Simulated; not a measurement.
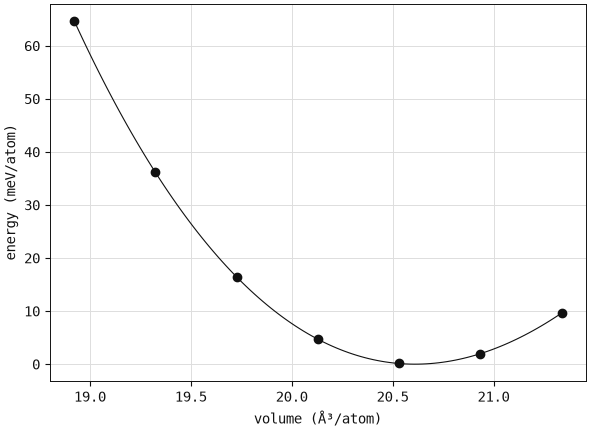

The plot gives the computed energy against volume for MoSe₂, space group P6_3/mmc (No. 194).

Structure:
```cif
data_structure
_symmetry_space_group_name_H-M 'P 1'
_symmetry_Int_Tables_number 1
_cell_length_a 3.2880
_cell_length_b 3.2880
_cell_length_c 12.9000
_cell_angle_alpha 90.000
_cell_angle_beta 90.000
_cell_angle_gamma 120.000
_cell_volume 120.78
loop_
_atom_site_label
_atom_site_type_symbol
_atom_site_fract_x
_atom_site_fract_y
_atom_site_fract_z
_atom_site_occupancy
Mo1 Mo 0.66667 0.33333 0.75000 1
Mo2 Mo 0.33333 0.66667 0.25000 1
Se1 Se 0.66667 0.33333 0.37500 1
Se2 Se 0.33333 0.66667 0.87500 1
Se3 Se 0.66667 0.33333 0.12500 1
Se4 Se 0.33333 0.66667 0.62500 1
```

How it was computed, with an electronic-structure code: plane-wave DFT, no spin polarisation; energies at scaled volumes of the given cell, shape and fractions fixed, counted from the fit's minimum, third-order Birch-Murnaghan fit. Level: PBEsol.

- k mesh: 9×9×2
- occupations: Fermi–Dirac
- smearing width: 0.05 eV
- potentials: built-in PAW
- wave cutoff: 420 eV
- density cutoff: 1680 eV

This calculation gives: equilibrium volume 20.61 Å³/atom and bulk modulus 128 GPa.

Now the level changes from PBEsol to LDA. Predict the effect.

The equilibrium volume falls from 20.61 to 20.22 Å³/atom (−1.9 %) and the bulk modulus rises from 128 to 135 GPa (+5.5 %).

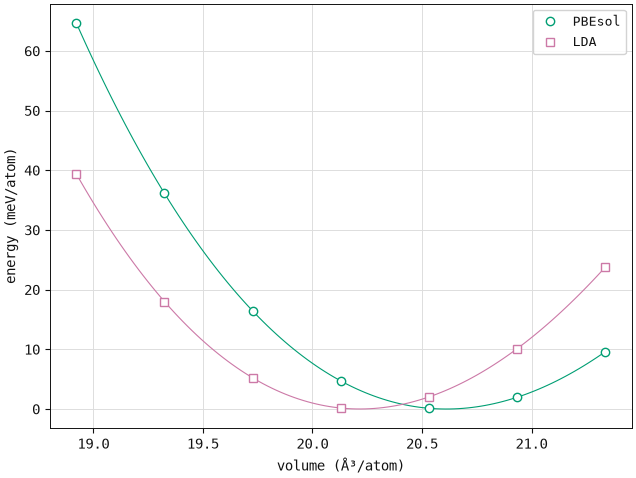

The two results together.

For both, limits of the calculation: the atomic fractions, and in a volume scan the shape, are frozen while scaling, which makes layered, chain and framework solids too stiff.

V0 and the bulk modulus come from third-order Birch–Murnaghan fits.

Wall time of the runs with 6 atoms in the input: LDA single point (7 runs), 4.9 to 6.7 s each; PBEsol single point (7 runs), 7.4 to 12 s each; LDA equation of state, 41 s; PBEsol equation of state, 66 s. They ran on one thread of Intel Xeon at 2.3 GHz. This isn't a like-for-like benchmark. The hosts were shared, so the times are rough. The program was a development build.
